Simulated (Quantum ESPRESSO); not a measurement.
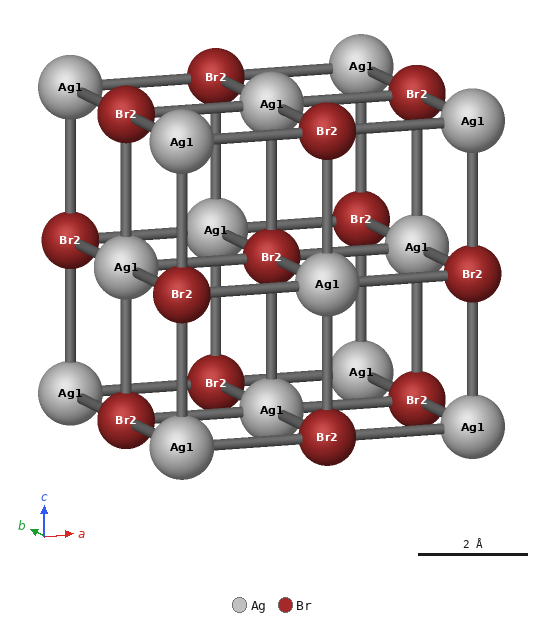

The structure (ball-and-stick view of the cell 4 times as large as that of the calculation, set on its symmetry axes, seen slightly off an axis; atoms are numbered from 1 in the order of the input).

# Band-structure run, with input and output: AgBr (part 1 of 2)

The run: band-structure run of AgBr (Fm-3m, 2 atoms in the cell). Method and program: Kohn-Sham DFT of a periodic cell, PBE, spin-orbit coupling, PseudoDojo 0.4 FR PBE standard, no spin polarisation (Quantum ESPRESSO 7.5).

The structure derives from an entry of the Crystallography Open Database.

Output
```
This program is part of the open-source Quantum ESPRESSO suite
     for quantum simulation of materials; please cite
         "P. Giannozzi et al., J. Phys.:Condens. Matter 21 395502 (2009);
         "P. Giannozzi et al., J. Phys.:Condens. Matter 29 465901 (2017);
         "P. Giannozzi et al., J. Chem. Phys. 152 154105 (2020);
          URL
     in publications or presentations arising from this work. More details at

     Message from routine setup:
     using ibrav=0 with symmetry is DISCOURAGED, use correct ibrav instead

     G-vector sticks info
     --------------------
     sticks:   dense  smooth     PW     G-vecs:    dense   smooth      PW
     Sum        1333    1333    379                31951    31951    5029

     Using Slab Decomposition

     bravais-lattice index     =            0
     lattice parameter (alat)  =       7.6704  a.u.
     unit-cell volume          =     319.1100 (a.u.)^3
     number of atoms/cell      =            2
     number of atomic types    =            2
     number of electrons       =        26.00
     number of Kohn-Sham states=           40
     kinetic-energy cutoff     =      82.0000  Ry
     charge density cutoff     =     328.0000  Ry
     scf convergence threshold =      4.0E-10
     mixing beta               =       0.5000
     number of iterations used =            8  plain     mixing
     Exchange-correlation= PBE
                           (   1   4   3   4   0   0   0)
     Non magnetic calculation with spin-orbit

     celldm(1)=   7.670408  celldm(2)=   0.000000  celldm(3)=   0.000000
     celldm(4)=   0.000000  celldm(5)=   0.000000  celldm(6)=   0.000000

     crystal axes: (cart. coord. in units of alat)
               a(1) = (   0.000000   0.707107   0.707107 )
               a(2) = (   0.707107   0.000000   0.707107 )
               a(3) = (   0.707107   0.707107   0.000000 )

     reciprocal axes: (cart. coord. in units 2 pi/alat)
               b(1) = ( -0.707107  0.707107  0.707107 )
               b(2) = (  0.707107 -0.707107  0.707107 )
               b(3) = (  0.707107  0.707107 -0.707107 )

     PseudoPot. # 1 for Ag read from file:
     Ag.upf
     Pseudo is Norm-conserving + core correction, Zval = 19.0
     Generated using ONCVPSP code by D. R. Hamann
     Using radial grid of 1538 points, 10 beta functions with:
                l(1) =   0
                l(2) =   0
                l(3) =   1
                l(4) =   1
                l(5) =   1
                l(6) =   1
                l(7) =   2
                l(8) =   2
                l(9) =   2
               l(10) =   2

     PseudoPot. # 2 for Br read from file:
     Br.upf
     Pseudo is Norm-conserving + core correction, Zval =  7.0
     Generated using ONCVPSP code by D. R. Hamann
     Using radial grid of 1110 points, 10 beta functions with:
                l(1) =   0
                l(2) =   0
                l(3) =   1
                l(4) =   1
                l(5) =   1
                l(6) =   1
                l(7) =   2
                l(8) =   2
                l(9) =   2
               l(10) =   2

     atomic species   valence    mass     pseudopotential
     Ag               19.00   107.86820     Ag( 1.00)
     Br                7.00    79.90400     Br( 1.00)

     48 Sym. Ops., with inversion, found

   Cartesian axes

     site n.     atom                  positions (alat units)
         1        Ag     tau(   1) = (   0.0000000   0.0000000   0.0000000  )
         2        Br     tau(   2) = (   0.7071068   0.7071068   0.7071068  )

     number of k points=    29  Fermi-Dirac smearing, width (Ry)=  0.0037
                       cart. coord. in units 2pi/alat
        k(    1) = (   0.0000000   0.0000000   0.0000000), wk =   0.0019531
        k(    2) = (   0.0883883   0.0883883  -0.0883883), wk =   0.0156250
        k(    3) = (   0.1767767   0.1767767  -0.1767767), wk =   0.0156250
        k(    4) = (   0.2651650   0.2651650  -0.2651650), wk =   0.0156250
        k(    5) = (  -0.3535534  -0.3535534   0.3535534), wk =   0.0078125
        k(    6) = (   0.1767767   0.0000000   0.0000000), wk =   0.0117188
        k(    7) = (   0.2651650   0.0883883  -0.0883883), wk =   0.0468750
        k(    8) = (   0.3535534   0.1767767  -0.1767767), wk =   0.0468750
        k(    9) = (  -0.2651650  -0.4419417   0.4419417), wk =   0.0468750
        k(   10) = (  -0.1767767  -0.3535534   0.3535534), wk =   0.0468750
        k(   11) = (  -0.0883883  -0.2651650   0.2651650), wk =   0.0468750
        k(   12) = (   0.0000000  -0.1767767   0.1767767), wk =   0.0234375
        k(   13) = (   0.3535534   0.0000000   0.0000000), wk =   0.0117188
        k(   14) = (   0.4419417   0.0883883  -0.0883883), wk =   0.0468750
        k(   15) = (  -0.1767767  -0.5303301   0.5303301), wk =   0.0468750
        k(   16) = (  -0.0883883  -0.4419417   0.4419417), wk =   0.0468750
        k(   17) = (   0.0000000  -0.3535534   0.3535534), wk =   0.0234375
        k(   18) = (   0.5303301  -0.0000000   0.0000000), wk =   0.0117188
        k(   19) = (  -0.0883883  -0.6187184   0.6187184), wk =   0.0468750
        k(   20) = (   0.0000000  -0.5303301   0.5303301), wk =   0.0234375
        k(   21) = (  -0.7071068   0.0000000   0.0000000), wk =   0.0058594
        k(   22) = (   0.3535534   0.1767767   0.0000000), wk =   0.0468750
        k(   23) = (  -0.2651650  -0.4419417   0.6187184), wk =   0.0937500
        k(   24) = (  -0.1767767  -0.3535534   0.5303301), wk =   0.0468750
        k(   25) = (  -0.1767767  -0.5303301   0.7071068), wk =   0.0468750
        k(   26) = (  -0.0883883  -0.4419417   0.6187184), wk =   0.0937500
        k(   27) = (   0.0000000  -0.3535534   0.5303301), wk =   0.0468750
        k(   28) = (  -0.7071068   0.1767767  -0.0000000), wk =   0.0234375
        k(   29) = (  -0.7071068   0.3535534   0.0000000), wk =   0.0117188

     Dense  grid:    31951 G-vectors     FFT dimensions: (  45,  45,  45)

     Initial potential from superposition of free atoms

     starting charge      25.9995, renormalised to      26.0000
     Starting wfcs are   28 randomized atomic wfcs +   12 random wfcs

     Self-consistent Calculation

     iteration #  1     ecut=    82.00 Ry     beta= 0.50
     Davidson diagonalization with overlap
     ethr =  1.00E-02,  avg # of iterations =  5.8

     Threshold (ethr) on eigenvalues was too large:
     Diagonalizing with lowered threshold

     Davidson diagonalization with overlap
     ethr =  1.04E-04,  avg # of iterations =  4.1

     total energy              =    -341.51622602 Ry
     estimated scf accuracy    <       0.02640880 Ry

     iteration #  2     ecut=    82.00 Ry     beta= 0.50
     Davidson diagonalization with overlap
     ethr =  1.02E-04,  avg # of iterations =  2.0

     total energy              =    -341.52352615 Ry
     estimated scf accuracy    <       0.00499526 Ry

     iteration #  3     ecut=    82.00 Ry     beta= 0.50
     Davidson diagonalization with overlap
     ethr =  1.92E-05,  avg # of iterations =  2.9

     total energy              =    -341.52444292 Ry
     estimated scf accuracy    <       0.00029775 Ry

     iteration #  4     ecut=    82.00 Ry     beta= 0.50
     Davidson diagonalization with overlap
     ethr =  1.15E-06,  avg # of iterations =  4.3

     total energy              =    -341.52446720 Ry
     estimated scf accuracy    <       0.00002666 Ry

     iteration #  5     ecut=    82.00 Ry     beta= 0.50
     Davidson diagonalization with overlap
     ethr =  1.03E-07,  avg # of iterations =  2.0

     total energy              =    -341.52446963 Ry
     estimated scf accuracy    <       0.00000094 Ry

     iteration #  6     ecut=    82.00 Ry     beta= 0.50
     Davidson diagonalization with overlap
     ethr =  3.63E-09,  avg # of iterations =  2.0

     total energy              =    -341.52446977 Ry
     estimated scf accuracy    <       0.00000004 Ry

     iteration #  7     ecut=    82.00 Ry     beta= 0.50
     Davidson diagonalization with overlap
     ethr =  1.35E-10,  avg # of iterations =  2.0

     total energy              =    -341.52446978 Ry
     estimated scf accuracy    <       0.00000002 Ry

     iteration #  8     ecut=    82.00 Ry     beta= 0.50
     Davidson diagonalization with overlap
     ethr =  6.60E-11,  avg # of iterations =  2.0

     End of self-consistent calculation

          k = 0.0000 0.0000 0.0000 (  4015 PWs)   bands (ev):

   -81.8346 -81.8346 -48.8884 -48.8884 -43.8067 -43.8067 -43.8067 -43.8067
    -6.8297  -6.8297   5.1326   5.1326   5.1326   5.1326   5.6625   5.6625
     5.6636   5.6636   5.6636   5.6636   5.9455   5.9455   6.4974   6.4974
     6.4974   6.4974   8.9239   8.9239  18.1484  18.1484  18.1484  18.1484
    18.2341  18.2341  19.4258  19.4258  19.6021  19.6021  20.2715  20.2715

          k = 0.0884 0.0884-0.0884 (  3969 PWs)   bands (ev):

   -81.8346 -81.8346 -48.8885 -48.8885 -43.8069 -43.8069 -43.8067 -43.8067
    -6.7688  -6.7688   4.9200   4.9200   4.9539   4.9539   5.0630   5.0630
     5.5590   5.5590   5.5711   5.5711   6.0200   6.0200   6.7158   6.7158
     6.9130   6.9130   9.7748   9.7748  16.8206  16.8206  17.7471  17.7471
    17.8611  17.8611  19.1196  19.1196  19.2594  19.2594  19.6273  19.6273

          k = 0.1768 0.1768-0.1768 (  3984 PWs)   bands (ev):

   -81.8346 -81.8346 -48.8886 -48.8886 -43.8074 -43.8074 -43.8068 -43.8068
    -6.6151  -6.6151   4.0721   4.0721   4.4913   4.4913   4.4950   4.4950
     5.5492   5.5492   5.6167   5.6167   6.0342   6.0342   7.4165   7.4165
     7.5794   7.5794  11.1307  11.1307  15.3975  15.3975  16.3884  16.3884
    16.5955  16.5955  19.4030  19.4030  19.6351  19.6351  19.6531  19.6531

          k = 0.2652 0.2652-0.2652 (  3984 PWs)   bands (ev):

   -81.8346 -81.8346 -48.8888 -48.8888 -43.8079 -43.8079 -43.8069 -43.8069
    -6.4510  -6.4510   3.2649   3.2649   4.1527   4.1527   4.1709   4.1709
     5.6391   5.6391   5.7094   5.7094   6.1481   6.1481   7.9736   7.9736
     8.1216   8.1216  11.8978  11.8978  14.8144  14.8144  15.3186  15.3186
    15.5256  15.5256  19.8078  19.8078  20.6902  20.6902  20.7102  20.7102

          k =-0.3536-0.3536 0.3536 (  3996 PWs)   bands (ev):

   -81.8346 -81.8346 -48.8889 -48.8889 -43.8081 -43.8081 -43.8070 -43.8070
    -6.3794  -6.3794   2.9655   2.9655   4.0331   4.0331   4.0573   4.0573
     5.6839   5.6839   5.7515   5.7515   6.2066   6.2066   8.1911   8.1911
     8.3361   8.3361  11.9800  11.9800  14.8484  14.8484  14.9114  14.9114
    15.1242  15.1242  20.5052  20.5052  21.4703  21.4703  21.5325  21.5325

          k = 0.1768 0.0000 0.0000 (  3967 PWs)   bands (ev):

   -81.8346 -81.8346 -48.8885 -48.8885 -43.8069 -43.8069 -43.8068 -43.8068
    -6.7505  -6.7505   4.5480   4.5480   5.1122   5.1122   5.1813   5.1813
     5.5492   5.5492   5.6582   5.6582   6.2507   6.2507   6.5817   6.5817
     6.5853   6.5853  10.1160  10.1160  16.9967  16.9967  17.0938  17.0938
    17.6871  17.6871  17.8164  17.8164  21.0264  21.0265  21.0963  21.0965

          k = 0.2652 0.0884-0.0884 (  3988 PWs)   bands (ev):

   -81.8346 -81.8346 -48.8886 -48.8886 -43.8073 -43.8073 -43.8069 -43.8069
    -6.6330  -6.6330   4.0219   4.0219   4.7970   4.7970   4.8390   4.8390
     5.4825   5.4825   5.6473   5.6473   6.1040   6.1040   6.7927   6.7927
     7.2711   7.2711  11.2476  11.2476  15.3255  15.3255  16.2286  16.2286
    17.2259  17.2259  18.2656  18.2656  20.7839  20.7839  20.9361  20.9361

          k = 0.3536 0.1768-0.1768 (  3996 PWs)   bands (ev):

   -81.8346 -81.8346 -48.8888 -48.8888 -43.8078 -43.8078 -43.8070 -43.8070
    -6.4772  -6.4772   3.4986   3.4986   4.2614   4.2614   4.4051   4.4051
     5.5571   5.5571   5.7119   5.7119   6.1261   6.1261   7.3835   7.3835
     7.7724   7.7724  12.1612  12.1612  14.1035  14.1035  15.8494  15.8494
    16.3104  16.3104  19.1152  19.1152  20.9959  20.9959  21.4154  21.4154

          k =-0.2652-0.4419 0.4419 (  3995 PWs)   bands (ev):

   -81.8346 -81.8346 -48.8889 -48.8889 -43.8081 -43.8081 -43.8071 -43.8071
    -6.3757  -6.3757   3.1469   3.1469   4.0633   4.0633   4.1366   4.1366
     5.6516   5.6516   5.7440   5.7440   6.1824   6.1824   7.7924   7.7924
     7.9505   7.9505  12.5322  12.5322  13.5905  13.5905  15.5406  15.5406
    16.0181  16.0181  20.0867  20.0867  21.6534  21.6534  21.8965  21.8966

          k =-0.1768-0.3536 0.3536 (  3998 PWs)   bands (ev):

   -81.8346 -81.8346 -48.8889 -48.8889 -43.8080 -43.8080 -43.8071 -43.8071
    -6.3969  -6.3969   3.2046   3.2046   4.0766   4.0766   4.2002   4.2002
     5.6434   5.6434   5.7348   5.7348   6.1758   6.1758   7.4626   7.4626
     8.2157   8.2157  12.5880  12.5880  13.7734  13.7734  15.3583  15.3583
    15.9153  15.9153  20.3783  20.3783  20.6973  20.6973  21.9261  21.9262

          k =-0.0884-0.2652 0.2652 (  4000 PWs)   bands (ev):

   -81.8346 -81.8346 -48.8888 -48.8888 -43.8076 -43.8076 -43.8070 -43.8070
    -6.5259  -6.5259   3.6688   3.6688   4.2347   4.2347   4.5959   4.5959
     5.5582   5.5582   5.6923   5.6923   6.1353   6.1353   6.9318   6.9318
     8.0588   8.0588  11.9963  11.9963  14.6611  14.6611  15.8139  15.8139
    15.9678  15.9678  19.1640  19.1640  20.6401  20.6401  21.3057  21.3057

          k = 0.0000-0.1768 0.1768 (  4009 PWs)   bands (ev):

   -81.8346 -81.8346 -48.8886 -48.8886 -43.8072 -43.8072 -43.8068 -43.8068
    -6.6788  -6.6788   4.3589   4.3589   4.5614   4.5614   4.9972   4.9972
     5.5191   5.5191   5.6399   5.6399   6.1875   6.1875   6.4823   6.4823
     7.5140   7.5140  10.7651  10.7651  16.1483  16.1483  16.3364  16.3364
    17.0980  17.0980  18.4783  18.4783  20.2128  20.2128  20.5968  20.5968

          k = 0.3536 0.0000 0.0000 (  4016 PWs)   bands (ev):

   -81.8346 -81.8346 -48.8887 -48.8887 -43.8075 -43.8075 -43.8071 -43.8071
    -6.5702  -6.5702   3.7658   3.7658   5.0355   5.0355   5.0742   5.0742
     5.4188   5.4188   5.6624   5.6624   6.2236   6.2236   6.5579   6.5579
     6.6544   6.6544  11.5343  11.5343  14.9345  14.9345  16.0780  16.0780
    17.6277  17.6277  17.8583  17.8583  21.9543  21.9543  22.9975  22.9975

          k = 0.4419 0.0884-0.0884 (  4005 PWs)   bands (ev):
```

Cost: the PBE band structure with spin-orbit coupling behind this (2 atoms in its input) took 6.2 min of wall time on one thread of Arm Neoverse V1. The host was shared with other jobs.
